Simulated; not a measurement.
Mg8CuO8: nudged elastic band (part 3 of 3)

Mg8CuO8 (defect cell, 17 atoms in the cell); DFT PBE, scalar-relativistic, plane waves, PAW, PAW set soft_1, spin-polarised; cutoff 420 eV, 2×2×2 k-mesh, Gaussian smearing of 0.05 eV, collinear spins. The structure derives from an entry of the Crystallography Open Database. It belongs to a series of runs on one base structure; here: band between the two ends.

Geometry of the input (Å; fractional positions):
```
0.0000  4.3050  4.3050
4.3050  0.0000  4.3050
4.3050  4.3050  0.0000
Mg -0.0161  0.0491  -0.0160
O  0.2603  0.2199  0.2603
Mg 0.0063  -0.0020  0.4983
O  0.2500  0.2501  0.7504
Mg -0.0161  0.4837  -0.0160
O  0.2603  0.7601  0.2604
Mg -0.0162  0.4836  0.5496
O  0.2602  0.7600  0.7203
Mg 0.4982  -0.0020  0.0063
O  0.7503  0.2501  0.2501
Mg 0.4982  -0.0020  0.4983
O  0.7503  0.2500  0.7504
Mg 0.5495  0.4836  -0.0161
O  0.7202  0.7600  0.2603
Mg 0.4982  0.5060  0.4983
O  0.7503  0.7498  0.7504
Cu 0.1254  0.6250  0.1255
```

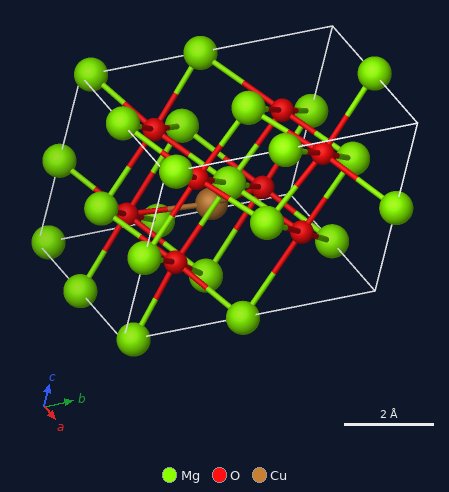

*The input geometry (ball-and-stick view of the cell of the calculation, seen at an oblique angle). An atom can appear more than once, as a periodic image.*

Output, continued:
```
  k-point 2 ↑: bands = ["-101.7406", "-64.4599", "-64.2959", "-63.7491", "-63.7490", "-63.7340", "-63.7340", "-63.2924", "-63.1101", "-59.4998", "-59.0399", "-58.9685", "-31.5510", "-31.1400", "-31.1288", "-31.1277", "-30.9746", "-30.9703", "-30.5416", "-30.5404", "-30.5233", "-30.5225", "-30.5072", "-30.5062", "-30.4972", "-30.4963", "-30.4831", "-30.4825", "-30.4702", "-30.4701", "-30.0687", "-30.0675", "-30.0382", "-29.8872", "-29.8862", "-29.8536", "-8.2707", "-8.0861", "-7.7405", "-7.5629", "-7.1141", "-7.0877", "-6.8620", "-6.8610", "4.4210", "4.4948", "4.6814", "4.7108", "4.9131", "4.9263", "5.4403", "5.6011", "5.8229", "5.8706", "6.3657", "6.5815", "6.6340", "6.8499", "6.8582", "6.9701", "7.3236", "7.3417", "7.3478", "7.4822", "7.7729", "7.8960", "8.0516", "8.1240", "8.2738", "8.5296", "8.8517", "9.1920", "9.9386", "14.7465", "14.8054", "15.6497", "16.4073", "16.7665", "17.2757", "18.1221", "18.1908", "18.5450", "18.6243", "18.6931", "19.5621", "20.0032", "20.3298", "20.3445", "20.4670", "20.6323", "21.0357"]
  k-point 7 ↓: bands = ["-101.7406", "-64.4623", "-64.2935", "-63.7491", "-63.7490", "-63.7340", "-63.7340", "-63.2924", "-63.1101", "-59.4999", "-59.0399", "-58.9685", "-31.5374", "-31.1423", "-31.1398", "-31.1289", "-30.9745", "-30.9704", "-30.5424", "-30.5423", "-30.5238", "-30.5230", "-30.5050", "-30.5045", "-30.4958", "-30.4956", "-30.4812", "-30.4811", "-30.4730", "-30.4728", "-30.0679", "-30.0678", "-30.0357", "-29.8871", "-29.8862", "-29.8562", "-8.2711", "-8.2252", "-7.7494", "-7.3392", "-7.1172", "-7.1140", "-6.8707", "-6.8646", "3.8156", "4.3096", "4.7074", "4.8339", "4.8532", "5.0032", "5.4911", "5.7262", "5.8707", "6.3295", "6.3797", "6.5458", "6.7021", "6.7940", "6.8492", "6.9061", "6.9602", "7.4037", "7.4774", "7.5516", "7.5573", "8.0764", "8.1854", "8.2898", "8.3444", "8.5285", "9.0606", "9.3737", "9.6216", "14.4643", "14.5271", "15.8009", "16.7166", "16.7684", "17.3739", "17.5304", "17.5970", "18.0842", "19.2706", "19.4541", "19.4648", "19.5614", "20.1692", "20.5600", "20.7389", "20.7686", "21.0845"]
this run last wrote the band of iteration 19 to [file]
--- NEB band (7 images, 19 band iterations, 745 SCF iterations) ---
  forward barrier  = 1.015979 eV
  backward barrier = 1.016641 eV
  lagrangian_above_aufbau_ev (what the smearing adds, to first order; not taken off the barriers): saddle image -0.007293 eV, end points -0.011045 and -0.011221 eV
  climbing image's point = of an order that was not read
  energies are F+E_penalty+E_count in eV, relative to image 0
  image     s (Å)  Δ vs image 0  max|band force component| (eV/Å)     M (μB)  M_abs (μB)
      0    0.0000      0.000000                                 —    +0.0000      0.0000
      1    0.4463      0.163530                          4.204e-2    +0.0000      0.0000
      2    0.8915      0.675013                          4.891e-2    +0.0000      0.0000
  *   3    1.3354      1.015979                          3.977e-2    +0.0000      0.0000
      4    1.7792      0.675426                          4.903e-2    +0.0000      0.0000
      5    2.2243      0.163992                          4.178e-2    +0.0000      0.0000
      6    2.6704     -0.000662                                 —    +0.0000      0.0000
  climbing-image geometry (image 3):
  cell:  # Å, volume = 159.5693 Å³
    - [0.0, 4.305, 4.305]
    - [4.305, 0.0, 4.305]
    - [4.305, 4.305, 0.0]
  atoms:
    - { symbol: Mg, position: [-0.0064916945147344895, -0.008821271107706634, 0.008820568977961862] }
    - { symbol: O, position: [0.295529631852816, 0.20467237820190068, 0.25424225155831104] }
    - { symbol: Mg, position: [0.006601004831976372, 0.008483924425285146, 0.49355386756313085] }
    - { symbol: O, position: [0.26801729462578816, 0.23219283516341327, 0.748968504929066] }
    - { symbol: Mg, position: [0.0020464621097117663, 0.4982936726529879, -0.07891816672393476] }
    - { symbol: O, position: [0.2468374318575463, 0.7458693385569024, 0.25902207689538975] }
    - { symbol: Mg, position: [0.0022705318937122354, 0.49786540871034873, 0.5683953978950258] }
    - { symbol: O, position: [0.24730902009534889, 0.7462946069210628, 0.749592812891963] }
    - { symbol: Mg, position: [0.5001296288261033, 8.750543331847993e-5, -0.004019689159146217] }
    - { symbol: O, position: [0.7539158619518859, 0.2529054451514178, 0.24298854322490837] }
    - { symbol: Mg, position: [0.5001605302356199, 5.0524537012708315e-5, 0.5083249474700923] }
    - { symbol: O, position: [0.7543368834749435, 0.2533696756794035, 0.7515273109193326] }
    - { symbol: Mg, position: [0.4917603917462509, 0.4936010668660324, 0.00844524760946569] }
    - { symbol: O, position: [0.6997594475248015, 0.8004454758618818, 0.25397995425055475] }
    - { symbol: Mg, position: [0.5090642584922923, 0.5067038565565892, 0.49324846822867285] }
    - { symbol: O, position: [0.7347457487454172, 0.7654656820403336, 0.7487610357901446] }
    - { symbol: Cu, position: [-0.003259673749480274, 0.5035198093498188, 0.24387483267906324] }
```

The last band as extended XYZ (Å, eV, eV/Å):
```
17
Lattice="0.0000 4.3050 4.3050 4.3050 0.0000 4.3050 4.3050 4.3050 0.0000" Properties=species:S:1:pos:R:3:forces:R:3 image=0 energy=-26568.23730
Mg    0.1425   -0.1384    0.1421    0.0248  -0.0250   0.0248
O     2.0673    2.2412    2.0669    0.0266  -0.0256   0.0265
Mg    2.1366    2.1723    0.0183   -0.0167   0.0173   0.0170
O     4.3072    4.3070    2.1529   -0.0218   0.0211   0.0214
Mg    2.0133   -0.1379    2.0129   -0.0257  -0.0257  -0.0257
O     4.3933    2.2418    4.3930   -0.0269  -0.0266  -0.0270
Mg    4.4478    2.2965    2.0122    0.0243   0.0244  -0.0245
O     6.3727    4.2213    4.3919    0.0261   0.0264  -0.0255
Mg    0.0186    2.1723    2.1362    0.0171   0.0174  -0.0168
O     2.1533    4.3070    4.3068    0.0215   0.0213  -0.0219
Mg    2.1363    4.2899    2.1360   -0.0164  -0.0162  -0.0164
O     4.3070    6.4607    4.3065   -0.0204  -0.0207  -0.0204
Mg    2.0127    2.2964    4.4473   -0.0246   0.0245   0.0244
O     4.3923    4.2212    6.3723   -0.0255   0.0265   0.0261
Mg    4.3237    4.2901    4.3233    0.0170  -0.0164   0.0170
O     6.4584    6.4608    6.4580    0.0209  -0.0216   0.0209
Cu    3.2307    1.0799    3.2301   -0.0003  -0.0010   0.0000
17
Lattice="0.0000 4.3050 4.3050 4.3050 0.0000 4.3050 4.3050 4.3050 0.0000" Properties=species:S:1:pos:R:3:forces:R:3 image=1 energy=-26568.07377
Mg    0.0805   -0.0709    0.0674    0.1203  -0.1273   0.0725
O     2.0071    2.3227    2.0906    0.0430  -0.0606  -0.0837
Mg    2.1469    2.1710    0.0731   -0.0358   0.0224  -0.0514
O     4.2718    4.3377    2.1537    0.0594  -0.0494  -0.0741
Mg    1.9122   -0.2319    1.9871    0.1302   0.1167  -0.1035
O     4.3379    2.1881    4.3273    0.0360   0.0345   0.0202
Mg    4.5111    2.3667    2.0119   -0.0891  -0.0987  -0.1082
O     6.4231    4.2734    4.3443   -0.0533  -0.0549   0.0282
Mg    0.0053    2.1598    2.1589    0.0166   0.0149  -0.0603
O     2.1410    4.2959    4.3210    0.0273   0.0198  -0.0570
Mg    2.1636    4.3176    2.1594   -0.0252  -0.0244  -0.0595
O     4.3236    6.4784    4.3250   -0.0252  -0.0320  -0.0526
Mg    2.0838    2.2306    4.3676   -0.1255   0.1182   0.0799
O     4.4833    4.1520    6.3920   -0.0790   0.0582  -0.0743
Mg    4.3197    4.3031    4.3809    0.0238  -0.0370  -0.0512
O     6.4841    6.4304    6.4574   -0.0431   0.0523  -0.0724
Cu    3.2131    1.0473    2.9297    0.0195   0.0475   0.6474
17
Lattice="0.0000 4.3050 4.3050 4.3050 0.0000 4.3050 4.3050 4.3050 0.0000" Properties=species:S:1:pos:R:3:forces:R:3 image=2 energy=-26567.56228
Mg    0.0256   -0.0167   -0.0138    0.0912  -0.1104   0.0729
O     1.9742    2.3616    2.1335   -0.0109  -0.0117  -0.1003
Mg    2.1614    2.1570    0.0913   -0.0131   0.0097   0.0306
O     4.2402    4.3658    2.1573    0.0407  -0.0329  -0.0743
Mg    1.8364   -0.3022    2.0289    0.1022   0.0948  -0.3721
O     4.3244    2.1753    4.2866   -0.0001  -0.0028  -0.0609
Mg    4.5666    2.4297    2.0550   -0.0318  -0.0277  -0.3185
O     6.4439    4.2949    4.2935   -0.0072  -0.0105  -0.0544
Mg   -0.0124    2.1407    2.1679    0.0043   0.0010  -0.0169
O     2.1329    4.2892    4.3358   -0.0023  -0.0078  -0.0507
Mg    2.1835    4.3369    2.1672   -0.0094  -0.0078  -0.0216
O     4.3291    6.4854    4.3364   -0.0005  -0.0052  -0.0455
Mg    2.1370    2.1765    4.2891   -0.0992   0.0787   0.0598
O     4.5299    4.1097    6.4364   -0.0211  -0.0073  -0.1019
Mg    4.3063    4.3173    4.4017    0.0069  -0.0100   0.0373
O     6.5082    6.4019    6.4617   -0.0318   0.0365  -0.0738
Cu    3.2150    1.0387    2.5592   -0.0180   0.0134   1.0902
17
Lattice="0.0000 4.3050 4.3050 4.3050 0.0000 4.3050 4.3050 4.3050 0.0000" Properties=species:S:1:pos:R:3:forces:R:3 image=3 energy=-26567.22132
Mg    0.0000    0.0100   -0.0659    0.0073  -0.0208  -0.0226
O     1.9756    2.3668    2.1534   -0.0119   0.0300   0.0002
Mg    2.1613    2.1532    0.0649   -0.0183   0.0031   0.0231
O     4.2239    4.3781    2.1534    0.0046   0.0029   0.0000
Mg    1.8054   -0.3309    2.1540   -0.0055  -0.0051   0.0004
O     4.3261    2.1777    4.2736    0.0047   0.0042  -0.0398
Mg    4.5903    2.4567    2.1531   -0.0040   0.0122  -0.0011
O     6.4398    4.2917    4.2775   -0.0171  -0.0180  -0.0231
Mg   -0.0169    2.1358    2.1534    0.0041   0.0020  -0.0001
O     2.1348    4.2917    4.3344   -0.0169  -0.0178   0.0235
Mg    2.1886    4.3415    2.1534    0.0041   0.0071   0.0000
O     4.3261    6.4827    4.3382    0.0046   0.0041   0.0397
Mg    2.1613    2.1534    4.2420   -0.0179   0.0031  -0.0231
O     4.5393    4.1058    6.4584    0.0332  -0.0250   0.0002
Mg    4.3048    4.3150    4.3729    0.0071  -0.0211   0.0225
O     6.5187    6.3865    6.4584   -0.0054   0.0050   0.0000
Cu    3.2175    1.0358    2.1536    0.0274   0.0343   0.0002
17
Lattice="0.0000 4.3050 4.3050 4.3050 0.0000 4.3050 4.3050 4.3050 0.0000" Properties=species:S:1:pos:R:3:forces:R:3 image=4 energy=-26567.56187
Mg    0.0008    0.0111   -0.0948    0.0068  -0.0098  -0.0374
O     1.9736    2.3605    2.1732   -0.0110  -0.0116   0.1007
Mg    2.1363    2.1751    0.0178   -0.0993   0.0786  -0.0599
O     4.2395    4.3646    2.1495    0.0407  -0.0327   0.0743
Mg    1.8356   -0.3035    2.2788    0.1020   0.0946   0.3715
O     4.3284    2.1792    4.2753   -0.0003  -0.0051   0.0451
Mg    4.5660    2.4285    2.2514   -0.0316  -0.0276   0.3177
O     6.4372    4.2881    4.2762   -0.0023  -0.0079   0.0516
Mg   -0.0131    2.1395    2.1390    0.0043   0.0010   0.0167
O     2.1383    4.2937    4.3181   -0.0069  -0.0102   0.0543
Mg    2.1829    4.3358    2.1396   -0.0094  -0.0078   0.0216
O     4.3237    6.4792    4.3252   -0.0002  -0.0028   0.0613
Mg    2.1608    2.1560    4.2155   -0.0127   0.0095  -0.0305
O     4.5293    4.1085    6.4803   -0.0211  -0.0073   0.1021
Mg    4.3297    4.2871    4.3208    0.0910  -0.1104  -0.0731
O     6.5075    6.4007    6.4551   -0.0316   0.0365   0.0738
Cu    3.2141    1.0373    1.7481   -0.0184   0.0129  -1.0897
17
Lattice="0.0000 4.3050 4.3050 4.3050 0.0000 4.3050 4.3050 4.3050 0.0000" Properties=species:S:1:pos:R:3:forces:R:3 image=5 energy=-26568.07330
Mg    0.0134   -0.0042   -0.0741    0.0235  -0.0369   0.0512
O     2.0058    2.3205    2.2160    0.0427  -0.0606   0.0844
Mg    2.0825    2.2281   -0.0605   -0.1255   0.1183  -0.0802
O     4.2704    4.3353    2.1532    0.0595  -0.0495   0.0743
Mg    1.9107   -0.2345    2.3203    0.1305   0.1169   0.1030
O     4.3223    2.1710    4.2868   -0.0249  -0.0318   0.0525
Mg    4.5097    2.3643    2.2947   -0.0892  -0.0988   0.1083
O     6.4447    4.2935    4.2910    0.0271   0.0195   0.0570
Mg    0.0040    2.1575    2.1479    0.0164   0.0148   0.0602
O     2.1168    4.2711    4.2674   -0.0533  -0.0550  -0.0279
Mg    2.1624    4.3153    2.1474   -0.0252  -0.0245   0.0595
O     4.3365    6.4907    4.2847    0.0361   0.0345  -0.0198
Mg    2.1455    2.1687    4.2336   -0.0355   0.0220   0.0515
O     4.4821    4.1496    6.5247   -0.0791   0.0580   0.0748
Mg    4.3840    4.2317    4.2396    0.1203  -0.1272  -0.0729
O     6.4828    6.4280    6.4595   -0.0431   0.0524   0.0726
Cu    3.2115    1.0445    1.3776    0.0196   0.0478  -0.6484
17
Lattice="0.0000 4.3050 4.3050 4.3050 0.0000 4.3050 4.3050 4.3050 0.0000" Properties=species:S:1:pos:R:3:forces:R:3 image=6 energy=-26568.23796
Mg    0.0179   -0.0194   -0.0176   -0.0009   0.0010   0.0009
O     2.0671    2.2365    2.2382   -0.0008   0.0005   0.0008
Mg    2.0098    2.2937   -0.1412    0.0023  -0.0019   0.0020
O     4.3039    4.3047    2.1528   -0.0029   0.0029  -0.0029
Mg    2.0098   -0.1430    2.2955    0.0019   0.0020  -0.0020
O     4.3039    2.1510    4.3064   -0.0032  -0.0032   0.0032
Mg    4.4465    2.2937    2.2955   -0.0020  -0.0019  -0.0023
O     6.4575    4.3047    4.3064    0.0030   0.0030   0.0030
Mg    0.0179    2.1701    2.1718   -0.0009  -0.0009  -0.0010
O     2.0671    4.2193    4.2209   -0.0007  -0.0008  -0.0005
Mg    2.1335    4.2857    2.1718    0.0009   0.0009  -0.0009
O     4.3893    6.5414    4.2210    0.0009   0.0008  -0.0008
Mg    2.1335    2.1701    4.2874    0.0010  -0.0009   0.0009
O     4.3894    4.2193    6.5432    0.0005  -0.0007   0.0007
Mg    4.4465    4.1620    4.1638   -0.0019   0.0023   0.0019
O     6.4575    6.4560    6.4578    0.0030  -0.0030  -0.0030
Cu    3.2282    1.0753    1.0771    0.0000  -0.0001   0.0001
```

Results in brief:

```tsv
quantity	value
outcome	converged
barrier, forward	1.016 eV
barrier, backward	1.017 eV
electrons treated	147
wall time	8.8 min (CPU time 15 min)
peak memory	1.2 GiB
```

Notes:

The program warns: spin is on but no starting moments are given. The k-point mesh is coarse for a cell of this size, so the results may not be converged. The order of the saddle point was not checked.

Hardware used: 2 threads of Intel Xeon Platinum 8175M (Skylake/Cascade Lake). The host was shared, and the program was a development build.
